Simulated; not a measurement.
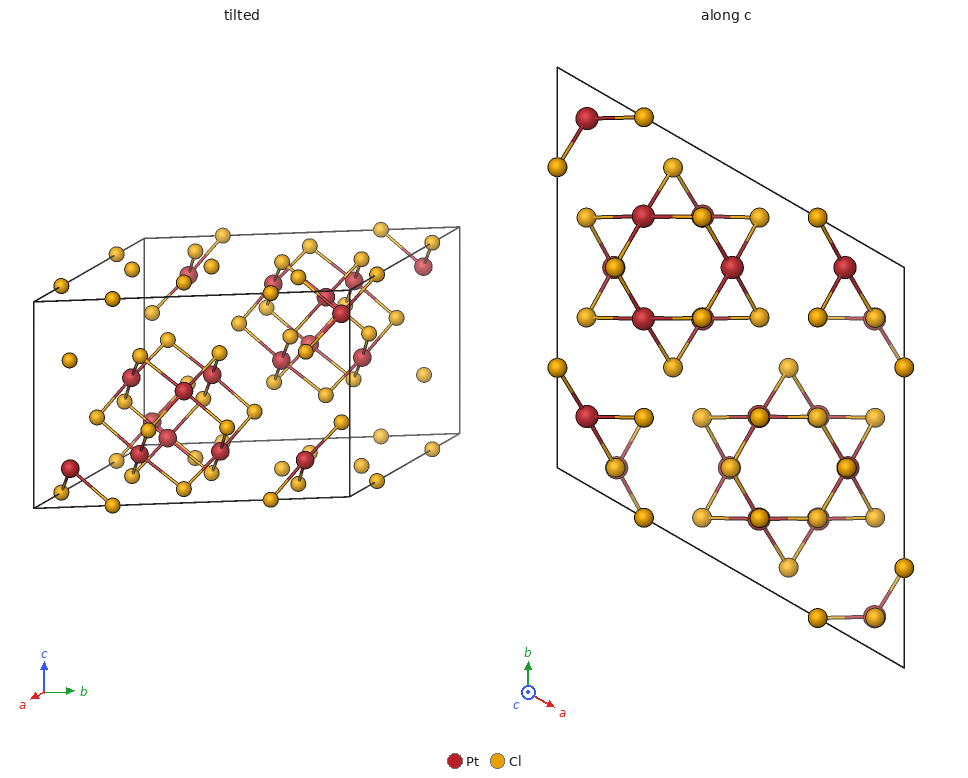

Drawn in the ball-and-stick manner and seen slightly off an axis and along the c axis. The wireframe shows the conventional unit cell.

PtCl$_{2}$, space group R-3m (No. 166), a = 13.025 Å, b = 13.025 Å, c = 8.589 Å, α = 90.00°, β = 90.00°, γ = 120.00°. The structure was taken from a structure listed in the Materials Project. Earlier steps of the study may have refined or changed the cell and positions. It was run through an electronic-structure code as a DFT input.

This one geometry was computed with an electronic-structure code (DFT, plane waves, PAW) at five levels of theory: r2SCAN, HSE06, PBE0, PBE and PBE with spin-orbit coupling.

### Which level gives the highest pressure at this volume, and what does that say about its equilibrium volume?

Highest: PBE (2.8 GPa) and PBE with spin-orbit coupling (3.1 GPa), which points to the largest equilibrium volume. Lowest, with the smallest volume: r2SCAN (1.1 GPa), HSE06 (0.8 GPa) and PBE0 (0.9 GPa). Levels within 0.5 GPa of each other can't be told apart.

### How does the band gap change with the level of theory?

PBE with spin-orbit coupling: a gap of 1.34 eV, indirect; PBE: a gap of 1.54 eV, indirect; r2SCAN: a gap of 1.85 eV, indirect; HSE06: a gap of 3.01 eV, indirect; PBE0: a gap of 3.78 eV, indirect.

### Collect the results in a table.

| level | cutoff (eV) | k-mesh of the run's cell | gap (eV) | pressure (GPa) |
| --- | --- | --- | --- | --- |
| r2SCAN | 500 | 4×4×4 | 1.85 | 1.1 |
| HSE06 | 420 | 2×2×2 | 3.01 | 0.8 |
| PBE0 | 420 | 2×2×2 | 3.78 | 0.9 |
| PBE | 420 | 4×4×4 | 1.54 | 2.8 |
| PBE with spin-orbit coupling | 420 | 4×4×4 | 1.34 | 3.1 |

Gaps are taken on the k-mesh or band path of each run.

Run times: 5 timed runs behind this (inputs of 18 atoms) needed 3.8 to 27 s of wall time each (median 5.8 s), on one NVIDIA H100 GPU, with 4 threads of AMD EPYC 7R13 (Zen 3). Of these: r2SCAN single point, 3.8 s; PBE band structure, 4.2 s; PBE0 single point, 22 s; HSE06 single point, 27 s. The times give a sense of scale, and aren't a controlled comparison. The hosts were shared, and the program was a development build.
